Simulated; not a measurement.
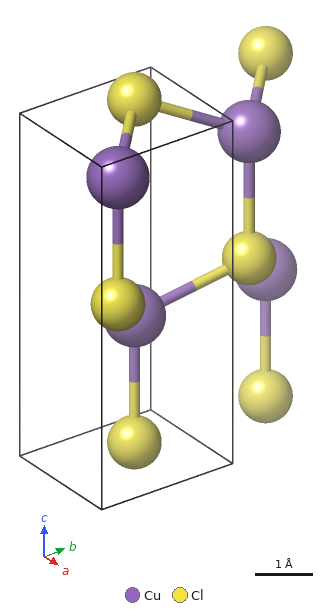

This is a crystal of CuCl (set up in P6_3mc). The picture is a ball-and-stick view of the cell of the calculation, repeated 1 × 2 × 1 with one cell outlined, seen slightly off an axis.

These are results of DFT PBE, scalar-relativistic, plane waves, PAW, not measurements. Set-up: plane-wave cutoff 420 eV; k-point mesh 12 × 12 × 6; occupations gaussian; smearing width 0.02 eV; no spin polarisation.

Now this is done to it. Biaxial strain in the a–b plane, +4.5 %, is applied. The c axis and the atoms are relaxed.

Input file:
```yaml
crystal:
  lattice:
    - [3.9899935533, 0.0, 0.0]
    - [-1.9949967766, 3.4554357781, 0.0]
    - [0.0, 0.0, 6.1528774171]
  atoms:
    - { symbol: Cu, position: [0.6666666667, 0.3333333333, 0.8804487116] }
    - { symbol: Cu, position: [0.3333333333, 0.6666666667, 0.3804487116] }
    - { symbol: Cl, position: [0.6666666667, 0.3333333333, 0.4945512884] }
    - { symbol: Cl, position: [0.3333333333, 0.6666666667, -0.0054487116] }
basis:
  ecutwfc: 420
kpoints:
  mp_grid: { grid: [12, 12, 6] }
hamiltonian:
  xc: pbe
scf:
  occupations: { method: gaussian, width: 0.02 }
output:
  forces: true
  stress: true
  eigenvalues: true
relax:
  adjacent_minimum: "off"
  f_tol: 0.008
  max_steps: 40
  cell: { stress_tol: 0.015, fix: [a, b, gamma] }
```

Predict the response.

Answer. The energy rises by 17.0 meV per atom. The pressure goes from 0.0 to −2.0 GPa. The principal stresses (compression positive) are 0.0 GPa along c and −3.0 GPa across it. The gap on the k-mesh: 0.56 eV before, 0.47 eV after. Cell: a = b 3.818 → 3.990 Å (+4.5 %), c 6.324 → 6.078 Å (−3.9 %). Volume +5.0 %. The largest moves relative to the cell, 0.070 Å, are those of Cu1, Cu2, Cl3 and Cl4. Cu2 goes along +c. Largest moves by element: Cu 0.070 Å, Cl 0.070 Å. Some distances before and after: Cl–Cu 2.333 → 2.383 Å, Cl–Cu 2.355 → 2.395 Å. The space group stays P6_3mc (No. 186).

The changed structure in the same view:

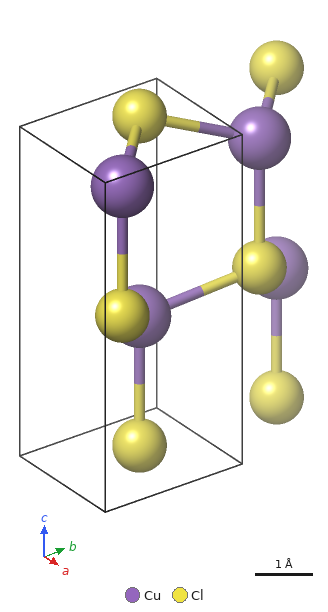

Wall time of the runs with 4 atoms in the input, where recorded: PBE single point, 14 s on one thread of Arm Neoverse V2; PBE cell relaxation, 1.8 min on one thread (processor not recorded). Each time covers all that its run computed. Some hosts were shared, and the program was a development build.
